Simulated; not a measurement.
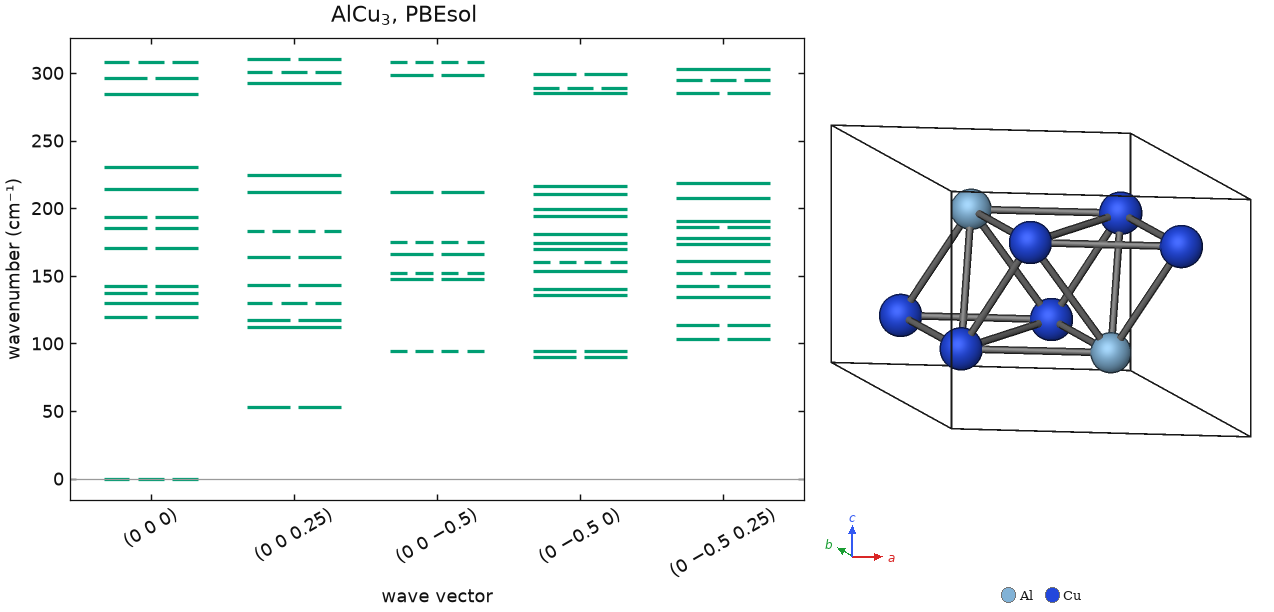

Plotted: phonon frequencies at several wave vectors (in fractions of the reciprocal vectors of the given cell) for AlCu₃, space group P6_3/mmc (No. 194). Imaginary frequencies are drawn as negative. The cell is drawn beside the plot.

The given structure:
```
CELL_PARAMETERS angstrom
5.14460 0.00000 0.00000
-2.57230 4.45535 0.00000
0.00000 0.00000 4.17613
ATOMIC_POSITIONS crystal
Al 0.66667 0.33333 0.25000
Al 0.33333 0.66667 0.75000
Cu 0.33057 0.16528 0.75000
Cu 0.83472 0.16528 0.75000
Cu 0.83472 0.66943 0.75000
Cu 0.66943 0.83472 0.25000
Cu 0.16528 0.83472 0.25000
Cu 0.16528 0.33057 0.25000
```

Calculation: harmonic phonon frequencies at the irreducible points of a q mesh with atoms at rest in the given cell, q in fractions of the reciprocal cell vectors, no long-range term at q = 0, imaginary frequencies are negative, the first points where there are many; plane waves with PAW datasets. Level: PBEsol, no spin polarisation.

wave cutoff 420 eV; k mesh 12×12×8; occupations Fermi–Dirac; smearing width 0.15 eV; pressure 0 GPa; phonon method linear response; q mesh 2×2×4.

> Are there unstable modes?

No frequency is imaginary, so the structure is stable to these displacements at the wave vectors computed.

> Where does the highest mode lie?

The highest mode among the wave vectors computed lies at 311.2 cm⁻¹, at (0 0 0).

Note: levels loosely converged; metal sensitive to the k mesh; phonon interpolation lacks quadrupole term.

The computed values:

| at | frequency (cm⁻¹) |
| --- | --- |
| (0 0 0) | 0.0 |
| (0 0 0) | 0.0 |
| (0 0 0) | 0.0 |
| (0 0 0) | 119.6 |
| (0 0 0) | 119.6 |
| (0 0 0) | 129.8 |
| (0 0 0) | 137.3 |
| (0 0 0) | 137.3 |
| (0 0 0) | 142.8 |
| (0 0 0) | 142.8 |
| (0 0 0) | 170.7 |
| (0 0 0) | 172.7 |
| (0 0 0) | 185.3 |
| (0 0 0) | 185.3 |
| (0 0 0) | 193.4 |
| (0 0 0) | 193.4 |
| (0 0 0) | 214.2 |
| (0 0 0) | 230.2 |
| (0 0 0) | 284.5 |
| (0 0 0) | 296.4 |
| (0 0 0) | 296.4 |
| (0 0 0) | 308.0 |
| (0 0 0) | 308.0 |
| (0 0 0) | 311.2 |
| (0 0 0.25) | 52.9 |
| (0 0 0.25) | 52.9 |
| (0 0 0.25) | 112.1 |
| (0 0 0.25) | 117.3 |
| (0 0 0.25) | 117.3 |
| (0 0 0.25) | 130.2 |
| (0 0 0.25) | 132.6 |
| (0 0 0.25) | 132.6 |
| (0 0 0.25) | 143.2 |
| (0 0 0.25) | 143.2 |
| (0 0 0.25) | 163.7 |
| (0 0 0.25) | 164.2 |
| (0 0 0.25) | 183.0 |
| (0 0 0.25) | 183.0 |
| (0 0 0.25) | 183.6 |
| (0 0 0.25) | 183.6 |
| (0 0 0.25) | 211.8 |
| (0 0 0.25) | 224.2 |
| (0 0 0.25) | 292.8 |
| (0 0 0.25) | 301.0 |
| (0 0 0.25) | 301.0 |
| (0 0 0.25) | 304.0 |
| (0 0 0.25) | 310.1 |
| (0 0 0.25) | 310.1 |
| (0 0 −0.5) | 94.5 |
| (0 0 −0.5) | 94.5 |
| (0 0 −0.5) | 94.5 |
| (0 0 −0.5) | 94.5 |
| (0 0 −0.5) | 147.8 |
| (0 0 −0.5) | 147.8 |
| (0 0 −0.5) | 151.9 |
| (0 0 −0.5) | 151.9 |
| (0 0 −0.5) | 151.9 |
| (0 0 −0.5) | 151.9 |
| (0 0 −0.5) | 166.0 |
| (0 0 −0.5) | 166.0 |
(the first 60 of 120 rows)

A run of the PBEsol phonon calculation behind this took 58 min (wall time) on 4 threads of Arm Neoverse V2, with a peak memory of 8.2 GiB. Launch command: `dft run input.yaml --threads 4 --pin off --max-ram 12288MiB --backend cpu --events-out ev --progress --plain --runs-dir out`. The host was shared with other jobs. The program was a development build.
